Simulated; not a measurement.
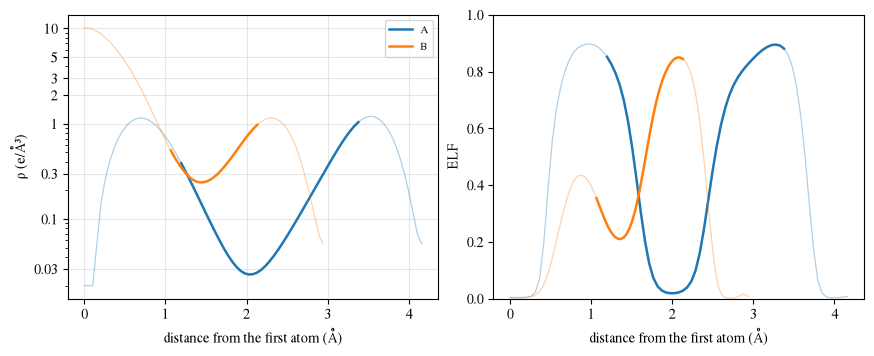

The picture shows: CsPbBr$_{3}$. Valence charge density (pseudo) and electron localisation function along straight lines between neighbouring atoms. Thin, pale parts lie inside the atomic spheres.

Space group Pm-3m; a cell that goes back to a database of computed crystals (as listed there, or changed since), not necessarily the ambient phase.

Level of theory: DFT PBEsol, scalar-relativistic, plane waves, PAW.

In a PAW calculation such maps are meaningful between the atoms, not at the nuclei.

```xyz
20
Lattice="-5.8797 5.8797 5.8797 5.8797 -5.8797 5.8797 5.8797 5.8797 -5.8797" Properties=species:S:1:pos:R:3 pbc="T T T"
Cs    5.8797    0.0000    0.0000
Cs    0.0000    5.8797    0.0000
Cs    0.0000    0.0000    5.8797
Cs    0.0000    0.0000    0.0000
Pb    2.9398    2.9398    2.9398
Pb    2.9398    2.9398   -2.9398
Pb    2.9398   -2.9398    2.9398
Pb   -2.9398    2.9398    2.9398
Br    2.9398    2.9398    5.8797
Br    2.9398    2.9398    0.0000
Br    2.9398   -2.9398    5.8797
Br   -2.9398    2.9398    5.8797
Br    2.9398    5.8797    2.9398
Br    2.9398    5.8797   -2.9398
Br    2.9398    0.0000    2.9398
Br   -2.9398    5.8797    2.9398
Br    0.0000    2.9398    2.9398
Br    5.8797   -2.9398    2.9398
Br    5.8797    2.9398   -2.9398
Br    5.8797    2.9398    2.9398
```

Q: Which curve belongs to which contact (Cs–Br and Pb–Br)? The first atom named is at distance zero.

A: Curve A: Cs–Br (4.16 Å): ρ is about 0.03 e/Å³ halfway; the ELF is about 0 at the midpoint; a largely ionic contact. Curve B: Pb–Br (2.94 Å): ρ at the midpoint is about 0.24 e/Å³; the ELF is about 0.25 at the midpoint.

Run time: the PBEsol single point behind this (20 atoms in its input) took 4.2 s on 8 threads of Intel Xeon at 2.7 GHz, with a peak memory of 1.4 GiB. The command was `dft run input.yaml --threads 8 --pin off --max-ram 14336MiB --backend cpu --events-out ev --progress --plain --runs-dir out`. The host was shared, and the program was a development build.
